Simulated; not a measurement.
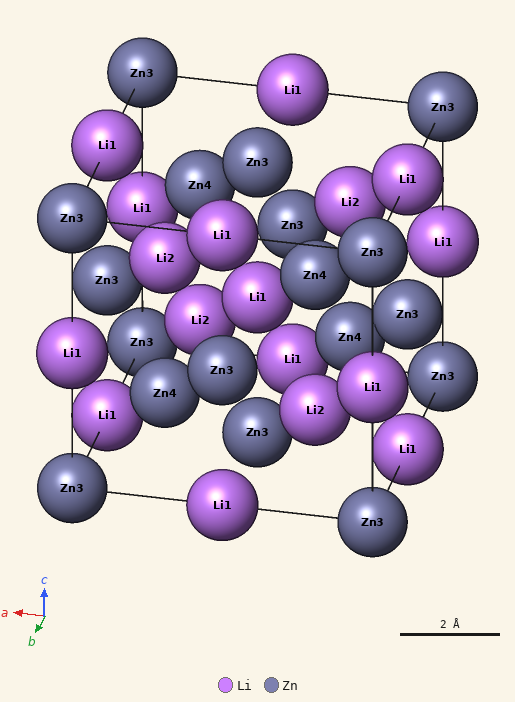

*The structure as given in the input (spheres-only view of the cell 4 times as large as that of the calculation, set on its symmetry axes, seen at an oblique angle; atoms are numbered from 1 in the order of the input). An atom can appear more than once, as a periodic image.*

**LiZn: band-structure calculation**

System: LiZn (Fd-3m, 4 atoms in the cell).
Method: DFT, LDA, all-electron LAPW, scalar-relativistic, no spin polarisation.

The structure derives from an entry of the Crystallography Open Database. Its volume is 1.02 times that of the source entry. It belongs to a series of runs on one base structure; here: volume scaled by 1.02. Figures and captions count atoms from 1; the log counts them from 0 in places.

## Log
```
LAPW: plane waves up to 8.492 Å⁻¹, error target 5.0e-4 eV per atom; small_component_spin mean_spin; Li in spheres of 1.356 Å, 3 of its electrons in bands, Dirac shells []; Zn in spheres of 1.356 Å, 20 of its electrons in bands, Dirac shells [] (how accurate: hamiltonian.pseudopotentials.lapw.basis_error, Limitations)
Engine: dft, aarch64-unknown-linux-gnu
Pseudopotentials: kind: all_electron
Pseudopotential: Li, LAPW, valence charge 3, lapw/all_electron/scalar/gaussian/Li, Koelling and Harmon's equation, gaussian nucleus
Pseudopotential: Zn, LAPW, valence charge 20, lapw/all_electron/scalar/gaussian/Zn, Koelling and Harmon's equation, gaussian nucleus
Functional definition: SPW92
  exchange = slater_x
  correlation = pw_c
Crystal: 4 atoms, lattice volume = 61.423 Å³
Basis set: ecut = 274.7435314895219 eV, 609 PW (Γ), exchange–correlation at level 2
Bands: 28, of which v1, the nominal top of the filled ones, is band 23 counted from 1 (22 counted from 0)
Symmetry: 48 space group operations
Space group: Fd-3m (ITA 227), of the structure as read, at distance tolerance 3.9e-5 Å
k-points: 35 of 729
Non-local potential: Li, projectors of the file, none
Non-local potential: Zn, projectors of the file, none
Initial density: superposition of atomic densities (chi_scale 0.1, normalization cell, long waves kept (reshape's long-wave potential 0.00 eV rms))
Initial wavefunctions: plane waves of lowest kinetic energy (no species holds an atomic orbital)
Functional: x = slater, c = lda
iter 1 solved again at ethr=8.58e-4 eV; its pass at ethr=1.00e-1 eV (dr2=3.95e-1 eV) is discarded
SCF iter   1: F=—  HF=-98005.408912 eV  |F-HF|=—  |Δ(HF+E_count)|=         —  Δρ=1.94e-2  dr2=3.95e-1  ethr=8.58e-4  ⟨swp⟩=2.2  Hψ=6453  notcnv=0
preconditioner: auto → Kerker (q_TF=auto, 2.600 Å⁻¹)  [metal: Δε(μ)=0.047 eV  Ē_g=9.136 eV  σ=0.080 eV  W_gap=0.14  n_scr=14 (ndim 8)  ℏωp=24.2 eV  f_vac=0.000  D(μ)=1.04/eV (n_scr^D=8)]
iter 2 solved again at ethr=4.24e-5 eV; its pass at ethr=8.58e-4 eV (dr2=1.95e-2 eV) is discarded
SCF iter   2: F=—  HF=-98005.148709 eV  |F-HF|=—  |Δ(HF+E_count)|=   2.60e-1  Δρ=4.10e-3  dr2=1.94e-2  ethr=4.24e-5  ⟨swp⟩=2.0  Hψ=5157  notcnv=0
SCF iter   3: F=—  HF=-98004.811695 eV  |F-HF|=—  |Δ(HF+E_count)|=   3.37e-1  Δρ=7.39e-3  dr2=6.45e-2  ethr=4.22e-5  ⟨swp⟩=3.0  Hψ=3292  notcnv=0
SCF iter   4: F=—  HF=-98004.782282 eV  |F-HF|=—  |Δ(HF+E_count)|=   2.94e-2  Δρ=3.43e-3  dr2=1.64e-2  ethr=4.22e-5  ⟨swp⟩=2.8  Hψ=2812  notcnv=0
SCF iter   5: F=—  HF=-98004.779023 eV  |F-HF|=—  |Δ(HF+E_count)|=   3.26e-3  Δρ=6.86e-4  dr2=1.64e-4  ethr=3.57e-5  ⟨swp⟩=2.3  Hψ=2906  notcnv=0
SCF iter   6: F=—  HF=-98004.777942 eV  |F-HF|=—  |Δ(HF+E_count)|=   1.08e-3  Δρ=2.26e-4  dr2=5.28e-5  ethr=3.57e-7  ⟨swp⟩=3.0  Hψ=3175  notcnv=0
SCF iter   7: F=—  HF=-98004.777942 eV  |F-HF|=—  |Δ(HF+E_count)|=   2.58e-7  Δρ=6.15e-5  dr2=4.09e-6  ethr=1.15e-7  ⟨swp⟩=2.0  Hψ=2770  notcnv=0
SCF iter   8: F=—  HF=-98004.777940 eV  |F-HF|=—  |Δ(HF+E_count)|=   2.18e-6  Δρ=1.41e-5  dr2=1.29e-7  ethr=8.88e-9  ⟨swp⟩=2.5  Hψ=2791  notcnv=0
SCF iter   9: F=-98004.777940 eV  HF=-98004.777940 eV  |F-HF|=5.21e-8  |Δ(HF+E_count)|=   4.41e-8  Δρ=3.54e-6  dr2=9.25e-9  ethr=2.79e-10  ⟨swp⟩=2.0  Hψ=2770  notcnv=0
SCF 1 converged in 9 iterations: F = -98004.777940 eV  dr2 = 9.25e-9
NSCF: frozen V_eff on 36 k-points
SCF converged after 9 iterations
Free energy (F): -98004.777940 eV
Harris-Foulkes:  -98004.777940 eV  (|F-HF|=5.21e-8)
Internal energy: -98004.754039 eV  (E = F + TS)
E sigma→0 (E₀):  -98004.765989 eV
Entropy (-TS):   -0.023901 eV (-5.975 meV/atom)
Fermi energy:    7.135532 eV
--- Per-component energies (eV) ---
  E_band       = -1469.178616
  E_kinetic    = 99748.800000
  E_xc         = -3846.323834
  E_electrostatic = -193907.230206  (all electrons and nuclei)
  E_smearing   = -0.023901  (= −TS)
  E_closure    = 0.000000  (closes the sum)
  E_atoms      = -97996.182670  (free atoms, spherical and without spin; not in F)
  Σ components = -98004.777940   (vs F -98004.777940, Δ=0.00e0)
  Basis errors (estimates in eV, not in F): energy 6.8e-5 per atom: plane waves 6.1e-5 (3.2e-5 summed), levels above the bands 9.3e-32, relativity 4.8e-10, radial functions 6.4e-6, core shells 9.6e-12; eigenvalues (radial functions only) 6.0e-7; not estimated: angular momenta, meshes, grids; target (lapw.basis_error) 5.0e-4; muffin-tin radii Li 1.356 Å, Zn 1.356 Å
--- Forces (eV/Å), atoms counted from 1 ---
  atom   1  Li     0.00000000     0.00000000    -0.00000000
  atom   2  Li     0.00000000    -0.00000000    -0.00000000
  atom   3  Zn     0.00000000     0.00000000     0.00000000
  atom   4  Zn     0.00000000     0.00000000    -0.00000000
  max |Σ_I F_I| component: 1.97e-17 eV/Å
--- Stress (GPa, compression-positive) ---
       -6.193500      -0.000000      -0.000000
       -0.000000      -6.193500       0.000000
       -0.000000       0.000000      -6.193500
  P = ⅓ Tr σ = -6.1935 GPa (-61.935 kbar)
--- Band table (eV; the first three rows and the last of 35) ---
  k-point 0: bands = ["-118.0531", "-118.0510", "-72.6740", "-72.6740", "-72.6740", "-72.6652", "-72.6652", "-72.6652", "-37.9859", "-37.9361", "-0.3392", "-0.1272", "-0.1272", "-0.1272", "-0.1084", "-0.1084", "0.2470", "0.2470", "0.2470", "0.4184", "0.4184", "10.4715", "10.4715", "10.4715", "10.6016", "10.6016", "10.6016", "11.5678"]
  k-point 1: bands = ["-118.0531", "-118.0511", "-72.6741", "-72.6741", "-72.6739", "-72.6653", "-72.6651", "-72.6651", "-37.9848", "-37.9372", "-0.2472", "-0.1545", "-0.1545", "-0.1224", "-0.0728", "-0.0728", "0.2445", "0.2445", "0.2678", "0.4193", "0.4193", "8.4965", "9.7639", "9.7639", "10.9911", "11.4893", "11.4893", "12.5811"]
  k-point 2: bands = ["-118.0529", "-118.0512", "-72.6743", "-72.6743", "-72.6736", "-72.6655", "-72.6649", "-72.6649", "-37.9816", "-37.9403", "-0.1702", "-0.1702", "-0.1268", "-0.0563", "-0.0424", "-0.0424", "0.2472", "0.2472", "0.4190", "0.4190", "0.4334", "6.5686", "9.2426", "9.2426", "10.6839", "11.4090", "11.4090", "13.0318"]
  k-point 34: bands = ["-118.0522", "-118.0519", "-72.6752", "-72.6751", "-72.6703", "-72.6689", "-72.6641", "-72.6639", "-37.9641", "-37.9575", "-0.2087", "-0.2078", "-0.0538", "-0.0137", "0.0739", "0.1456", "0.1485", "0.2078", "0.4575", "0.4658", "2.6984", "3.6440", "5.5594", "6.0634", "11.3702", "11.7664", "12.9874", "14.1326"]
```

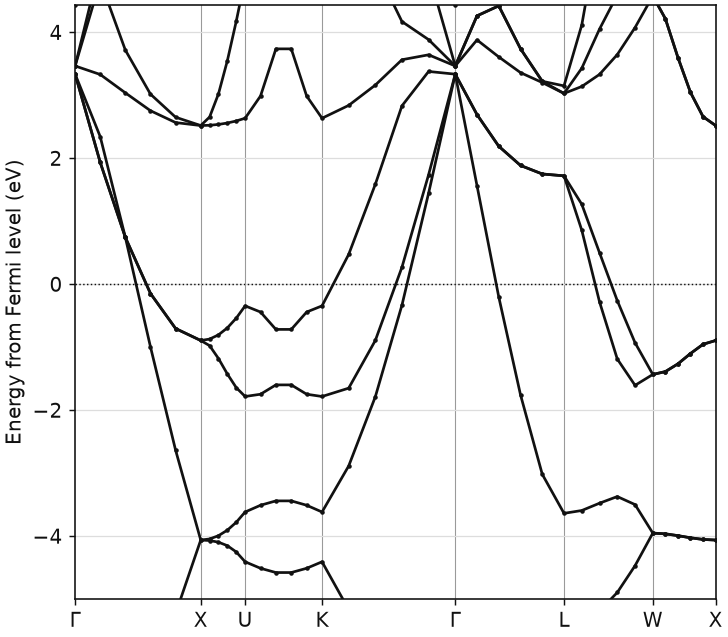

*Band structure along Γ–X–U–K–Γ–L–W–X, with energies from the Fermi level.*

Bands cross the Fermi level: a metal at this level of theory.

This output came from the following input.

## Input file
```yaml
crystal:
  lattice:
    - [0.0, 3.1316032494, 3.1316032494]
    - [3.1316032494, 0.0, 3.1316032494]
    - [3.1316032494, 3.1316032494, 0.0]
  atoms:
    - { symbol: Li, position: [0.5, 0.5, 0.5] }
    - { symbol: Li, position: [0.75, 0.75, 0.75] }
    - { symbol: Zn, position: [0.0, 0.0, 0.0] }
    - { symbol: Zn, position: [0.25, 0.25, 0.25] }
kpoints:
  mp_grid: { grid: [9, 9, 9] }
  band_path:
    path:
      - [0.0, 0.0, 0.0]
      - [0.5, 0.0, 0.5]
      - [0.625, 0.25, 0.625]
      - [0.375, 0.375, 0.75]
      - [0.0, 0.0, 0.0]
      - [0.5, 0.5, 0.5]
      - [0.5, 0.25, 0.75]
      - [0.5, 0.0, 0.5]
    npoints: 5
scf:
  occupations: { method: fermi_dirac, width: 0.08 }
hamiltonian:
  xc: lda
  pseudopotentials: { kind: all_electron, lapw: { basis_error: 0.0005 } }
output:
  forces: true
  stress: true
  eigenvalues: true
```

Launched with:
```bash
dft run input.yaml --threads 1 --pin off --max-ram 4096MiB --backend cpu --events-out ev --progress --plain --runs-dir out
```

## Key numbers

```tsv
quantity	value
outcome	converged
space group (tolerance 0.01 Å)	Fd-3m (227)
electrons in bands	46
free energy	−98004.7779 eV
Fermi energy	7.136 eV
pressure	−6.19 GPa
electronic character	metal
largest force (length of the vector)	under 0.001 eV/Å
hardware	1 thread of Arm Neoverse V2, 24 GiB of memory available, shared host
wall time	23 s
peak memory	0.41 GiB
```

The cell is under a tension of 6.2 GPa at this level, so it is not at its volume of zero pressure.
